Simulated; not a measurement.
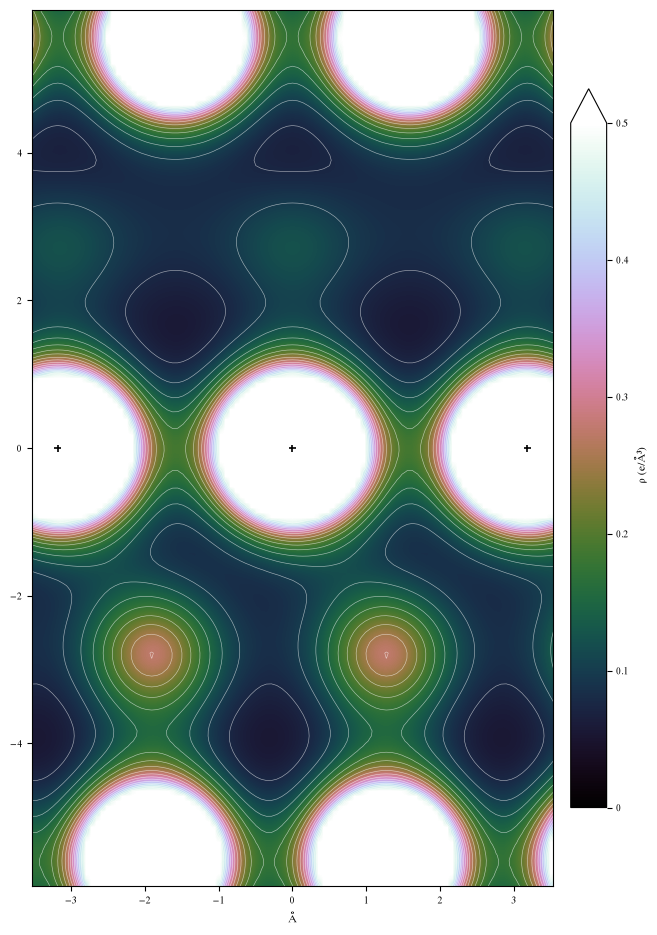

The valence electron density on a plane through atoms (crosses mark nuclei in the plane).

Theory: DFT PBEsol, scalar-relativistic, plane waves, PAW.

Candidates:
A. Hf2S, a = 3.25 Å, b = 3.25 Å, c = 11.93 Å, α = 90.00°, β = 90.00°, γ = 120.00°. Space group P6₃/mmc; a structure from a database of computed crystals, not necessarily the ambient phase; changed on purpose from its base cell (biaxial strain in the a-b plane, c and atoms relaxed: -3.0 %); computed pressure about 5 GPa in this cell.
B. Sn, a = 3.18 Å, b = 3.68 Å, c = 11.18 Å, α = 88.76°, β = 88.37°, γ = 64.41°. Space group P-1; computed pressure about −4 GPa in this cell.
C. Ge, a = 5.58 Å, b = 5.58 Å, c = 5.58 Å, α = 90.00°, β = 90.00°, γ = 90.00°. Space group Fd-3m; a cell that goes back to a database of computed crystals (as listed there, or changed since), not necessarily the ambient phase; computed pressure about 4 GPa in this cell.

Q: Which system is this?

A: Candidate B: Sn on the (010) plane of the conventional cell, which holds Sn. Sn–Sn (3.18 Å): ρ is about 0.19 e/Å³ halfway.

Time and hardware: 3 timed runs behind this (inputs of 2 to 6 atoms) took 11 s to 2.2 min of wall time each, on 1 to 2 threads of Intel Xeon Platinum 8375C (Ice Lake). The hosts were shared with other jobs. The program was a development build.
